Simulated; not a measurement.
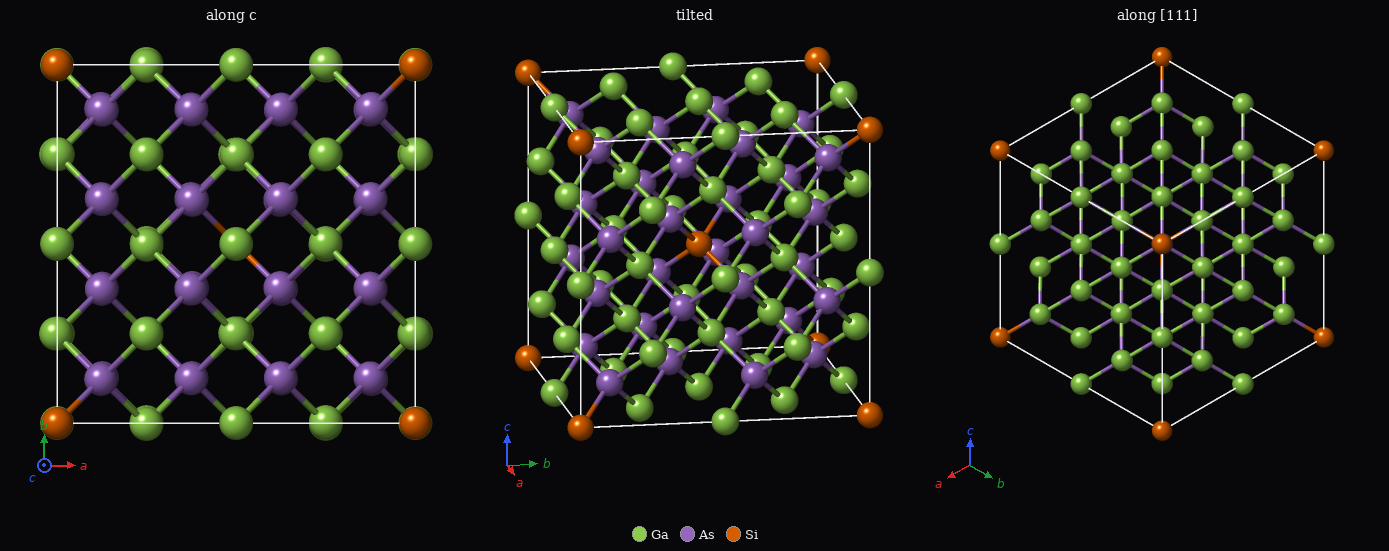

An orthographic ball-and-stick view of the structure, along the c axis, slightly off an axis and along [111]. One drawn cell (a repeat of the simulation cell) is outlined, and atoms on its boundary appear in each equivalent place.

Lattice: a = 11.32 Å, b = 11.32 Å, c = 11.32 Å, α = 90.00°, β = 90.00°, γ = 90.00°.

Sticks mark As–Ga up to 3.07 Å, As–Si up to 2.67 Å (cut-off distances).

The composition is Ga15SiAs16.

**What are the neighbours of Si?**

Four As in a tetrahedral arrangement at about 2.4 Å.

**What surrounds each Ga atom?**

Each Ga has four As in a tetrahedral arrangement at about 2.4 Å.

**What is the topology of the bonding, in broad terms?**

The bonds build a three-dimensional framework.

The cell started as a structure listed in the Materials Project, repeated into a supercell with a point defect put in. The atoms were relaxed in a fixed cell with DFT PBEsol, scalar-relativistic, plane waves, PAW.

Time and hardware: the PBEsol relaxation behind this (32 atoms in its input) took 21 min on 4 threads of Intel Xeon at 2.7 GHz, with a peak memory of 5.9 GiB. The host was shared with other jobs. The program was a development build.
